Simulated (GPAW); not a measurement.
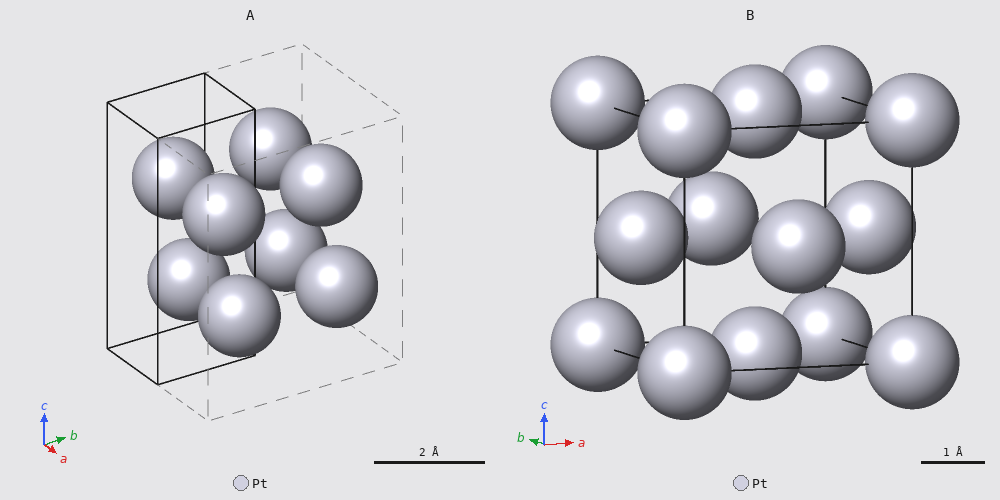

Two structures of Pt, each relaxed (cell and atoms) at zero pressure; conventional cells in solid outline, small ones repeated, each panel with its own scale. Alike in all runs: GPAW 26.7.0; functional PBEsol; potentials PAW data sets generated in the run's folder for this functional; cutoff 600 eV; occupations fermi-dirac, width 0.05 eV; no spin polarisation; no spin-orbit coupling.

Give the type and space group of each panel.

Answer. A: hexagonal close-packed (Mg type), P6₃/mmc; B: face-centred cubic (Cu type), Fm-3m.

Which of these is lowest in energy, and how far above it do the others lie?

Answer. B, then A (+85 meV/atom), static energies at zero smearing.

Collect the results in a table.

Answer.
| panel | space group | E − E(lowest) (meV/atom) | volume (Å³/atom) |
| --- | --- | --- | --- |
| B | Fm-3m | 0 | 15.0 |
| A | P6₃/mmc | 85 | 15.1 |

The starts are database entries or structure types tried for this composition, and the most stable form need not be among them.

Caveat: the grids may change between steps; spin-orbit coupling is left out, which matters for Pt, if less for volumes and forces than for levels.

Run times: of two timed runs behind this (PBEsol cell relaxation), the shorter needed 23 s of wall time and the longer 35 s, on one thread of AMD EPYC 9R45 (Zen 5) or Arm Neoverse V1. The hosts were shared, so the times are rough.
